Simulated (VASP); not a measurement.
**Energy of EuS along an even scaling of the cell**

System: EuS (2 atoms in the cell).
Method: Kohn-Sham DFT of a periodic cell, PBEsol, VASP PAW PBE potentials, recommended, spin-polarised (VASP 6.6.1).

The 7 runs differ only in the geometry, by an even scaling of the cell at fixed fractional positions. The structure derives from an entry of the Crystallography Open Database.

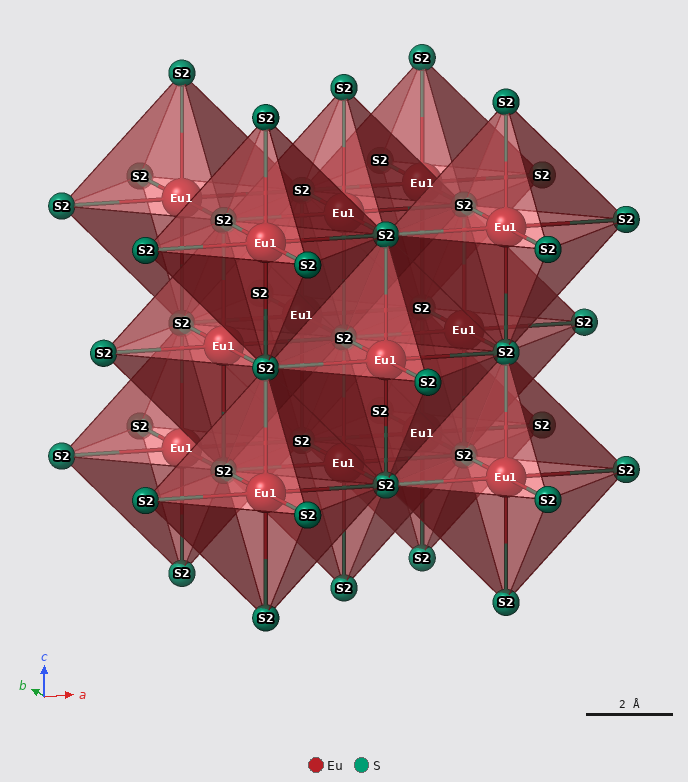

Figure 1. The structure of run 4 (polyhedral view of the cell 4 times as large as that of the calculation, set on its symmetry axes, seen slightly off an axis; polyhedra are completed across the faces of the cell; atoms are numbered from 1 in the order of the input).

### INCAR of run 4
```
SYSTEM = EuS
ALGO = Normal
EDIFF = 1E-7
ENCUT = 520
GGA = PS
ISIF = 2
ISMEAR = -1
ISPIN = 2
LASPH = .True.
LCHARG = .True.
LELF = .True.
LMAXMIX = 6
LORBIT = 11
LREAL = .False.
LVHAR = .True.
LWAVE = .False.
MAGMOM = 7 0
NBANDS = 22
NELM = 150
PREC = Accurate
SIGMA = 0.05
```

### KPOINTS of run 4
```
k-points
0
Gamma
  8 8 8
  0 0 0
```

### POSCAR of run 4
```
EuS
1.0
    0.0000000000      2.9785000000      2.9785000000
    2.9785000000      0.0000000000      2.9785000000
    2.9785000000      2.9785000000      0.0000000000
Eu S
1 1
Direct
    0.0000000000      0.0000000000      0.0000000000
    0.5000000000      0.5000000000      0.5000000000
```

Command:
```bash
cat potpaw_PBE.64/Eu/POTCAR potpaw_PBE.64/S/POTCAR > POTCAR
mpirun -np 1 vasp_std > vasp.out
```

Run 3 has the same physical settings and fractional positions; its lattice vectors (Å) are:
```
   0.000000    2.958509    2.958509
   2.958509    0.000000    2.958509
   2.958509    2.958509    0.000000
```

### Results, with one run withheld

```csv
run,volume per atom (Å³),"free energy per atom, from the lowest run given (meV)",pressure (GPa)
1,24.838,0.00,−3.28
2,25.367,12.14,−4.22
3,25.895,?,?
4,26.424,44.85,−5.80
5,26.952,64.77,−6.44
6,27.481,86.69,−7.00
7,28.009,110.41,−7.52
```

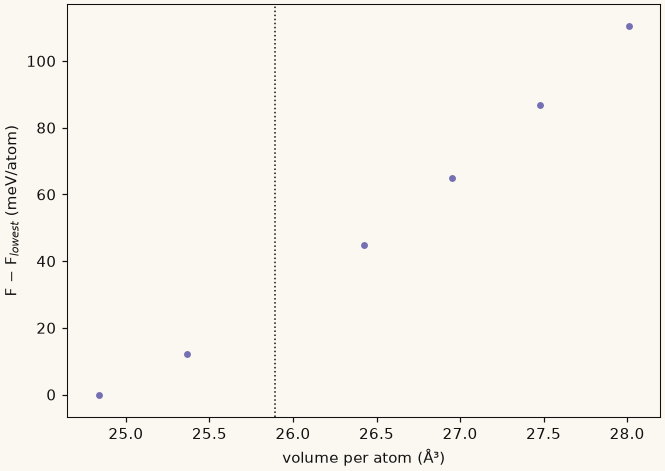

Figure 2. Free energy per atom of the runs given; the dotted line marks run 3.

Fit the runs given and predict run 3.

A cubic polynomial in V^(−2/3) (the Birch–Murnaghan form), fitted to the 6 runs given, misses them by at most 0.02 meV per atom. With x = V^(−2/3) − 0.11258 Å⁻², it reads F = 46.616 − 12709 x + 6.428e+05 x² + 1.2707e+06 x³ (meV per atom). At run 3 it gives 27.19 meV per atom, and the run itself gives 27.21. The slope of the fit gives a pressure −dF/dV of −4.97 GPa there, and the run prints −5.06 GPa. The two needn't agree exactly: the fit is approximate, and the printed stress carries an error of its own. The fit has no minimum inside this range.

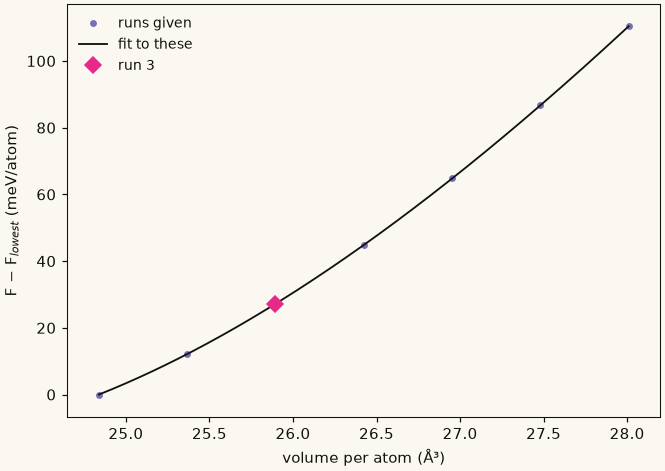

Figure 3. The fit and the withheld run.

### OSZICAR and lines of OUTCAR (run 3)
```
N       E                     dE             d eps       ncg     rms          rms(c)
DAV:   1     0.137087512395E+03    0.13709E+03   -0.87793E+03  3566   0.447E+03
DAV:   2     0.313048568403E+01   -0.13396E+03   -0.11832E+03  3570   0.380E+02
DAV:   3    -0.161455677284E+02   -0.19276E+02   -0.18895E+02  3694   0.106E+02
DAV:   4    -0.181304323635E+02   -0.19849E+01   -0.19708E+01  4908   0.233E+01
DAV:   5    -0.182174882091E+02   -0.87056E-01   -0.86950E-01  4310   0.623E+00    0.310E+01
DAV:   6    -0.212556131289E+02   -0.30381E+01   -0.25564E+00  3364   0.229E+01    0.184E+01
DAV:   7    -0.206778836992E+02    0.57773E+00   -0.36397E+00  3786   0.313E+01    0.115E+01
DAV:   8    -0.205725514176E+02    0.10533E+00   -0.27012E+00  3160   0.255E+01    0.921E+00
DAV:   9    -0.205205788011E+02    0.51973E-01   -0.26095E-01  4280   0.805E+00    0.307E+00
DAV:  10    -0.205104413143E+02    0.10137E-01   -0.52722E-02  4344   0.339E+00    0.219E+00
DAV:  11    -0.205112771476E+02   -0.83583E-03   -0.52595E-03  4458   0.850E-01    0.177E+00
DAV:  12    -0.205105033750E+02    0.77377E-03   -0.97242E-03  4136   0.150E+00    0.618E-01
DAV:  13    -0.205103834582E+02    0.11992E-03   -0.77970E-04  4436   0.334E-01    0.226E-01
DAV:  14    -0.205104037402E+02   -0.20282E-04   -0.88716E-05  4674   0.822E-02    0.170E-01
DAV:  15    -0.205104140099E+02   -0.10270E-04   -0.16266E-05  4606   0.345E-02    0.127E-01
DAV:  16    -0.205104096550E+02    0.43549E-05   -0.18369E-05  4254   0.664E-02    0.611E-02
DAV:  17    -0.205104097085E+02   -0.53511E-07   -0.23588E-06  4670   0.168E-02    0.268E-02
DAV:  18    -0.205104098043E+02   -0.95828E-07   -0.14487E-06  3920   0.151E-02    0.102E-02
DAV:  19    -0.205104096832E+02    0.12109E-06   -0.18466E-07  3448   0.448E-03    0.357E-03
DAV:  20    -0.205104096852E+02   -0.19718E-08   -0.50508E-08  1838   0.336E-03
   1 F= -.20510410E+02 E0= -.20504379E+02  d E =-.120620E-01  mag=     6.9649
[... from OUTCAR:]
  free energy    TOTEN  =       -20.51040969 eV
  energy without entropy =      -20.49834765  energy(sigma->0) =      -20.50437867
 E-fermi :   4.2633     XC(G=0):  -9.9304     alpha+bet :-10.3076
  free  energy   TOTEN  =       -20.5104096852 eV
  energy  without entropy=      -20.4983476452  energy(sigma->0) =      -20.50437867
```

Wall time of the runs with 2 atoms in the input: PBEsol equation of state (6 runs), 44 to 62 s each; PBEsol single point, 50 s. They ran on one MPI rank of Intel Xeon 6975P-C (Granite Rapids). The times give a sense of scale, and aren't a controlled comparison. The hosts were shared, so the times are rough.
